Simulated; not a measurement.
## Single-point calculation of NbN

System: NbN (P6₃/mmc, 4 atoms in the cell).
Method: DFT, PBE, all-electron datasets made for the crystal.

The structure derives from an entry of the Crystallography Open Database.

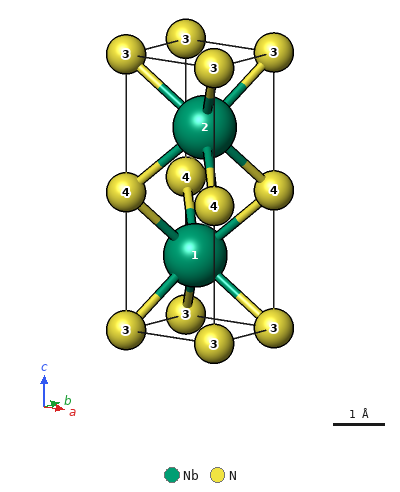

Figure 1. The structure as given in the input (ball-and-stick view of the cell of the calculation, seen slightly off an axis; atoms are numbered from 1 in the order of the input). Near neighbours in the crystal (not all of them lie inside the picture): Nb has 6 N at 2.20 Å and 6 Nb at 2.97 Å; N has 6 Nb at 2.20 Å.

**Input**
```yaml
crystal:
  lattice:
    - [2.9670011375, 0.0, 0.0]
    - [-1.4835005688, 2.5694983581, 0.0]
    - [0.0, 0.0, 5.538]
  atoms:
    - { symbol: Nb, position: [0.3333333333, 0.6666666667, 0.25] }
    - { symbol: Nb, position: [0.6666666667, 0.3333333333, 0.75] }
    - { symbol: "N", position: [0.0, 0.0, 0.0] }
    - { symbol: "N", position: [0.0, 0.0, 0.5] }
kpoints:
  mp_grid: { grid: [14, 14, 7] }
  band_path:
    path:
      - [0.0, 0.0, 0.0]
      - [0.5, 0.0, 0.0]
      - [0.3333333333, 0.3333333333, 0.0]
      - [0.0, 0.0, 0.0]
      - [0.0, 0.0, 0.5]
      - [0.5, 0.0, 0.5]
      - [0.3333333333, 0.3333333333, 0.5]
      - [0.0, 0.0, 0.5]
      - [0.5, 0.0, 0.5]
    npoints: 8
scf:
  occupations: { method: fermi_dirac, width: 0.05 }
  convergence: { dr2_threshold: 0.0001 }
  algorithm: direct_min
hamiltonian:
  xc: pbe
  pseudopotentials: { kind: all_electron, datasets: crystal }
output:
  forces: true
  stress: true
  eigenvalues: true
  efg: { contact_densities: true }
```

Run on 1 thread of Arm Neoverse V1, 24 GiB of memory available, shared host.

Launched with:
```bash
dft run input.yaml --threads 1 --pin off --max-ram 4096MiB --backend cpu --events-out ev --progress --plain --runs-dir out
```

**What the program printed**
```
Error: hamiltonian.pseudopotentials.datasets: crystal, beside a feature not held to (scf.algorithm: direct_min / scf.convergence.dm_fallback; scf.algorithm: direct_min) — the datasets of this kind: all_electron run are made for its crystal, and no such run has been held to what stands beside, or a reason given rules it out; change each as told or leave it out, or set another kind (and leave the keys of all_electron out)
```

**Outcome**

| quantity | value |
| --- | --- |
| outcome | refused by the program |
| space group (tolerance 0.01 Å) | P6₃/mmc (194) |

**Diagnosis**

Settings chosen away from the usual ones: scf.convergence.dr2_threshold = 0.0001, scf.algorithm = "direct_min". The program refused the input: “hamiltonian.pseudopotentials.datasets: crystal, beside a feature not held to (scf.algorithm: direct_min / scf.convergence.dm_fallback; scf.algorithm: direct_min) — the datasets of this kind: all_electron run are made for its crystal, and no such run has been held to what stands beside, or a reason given rules it out …”

The run behind this (4 atoms in its input) lasted 0.41 s of wall time on one thread of Arm Neoverse V1. The machine was shared, so the time is rough. The program was a development build.
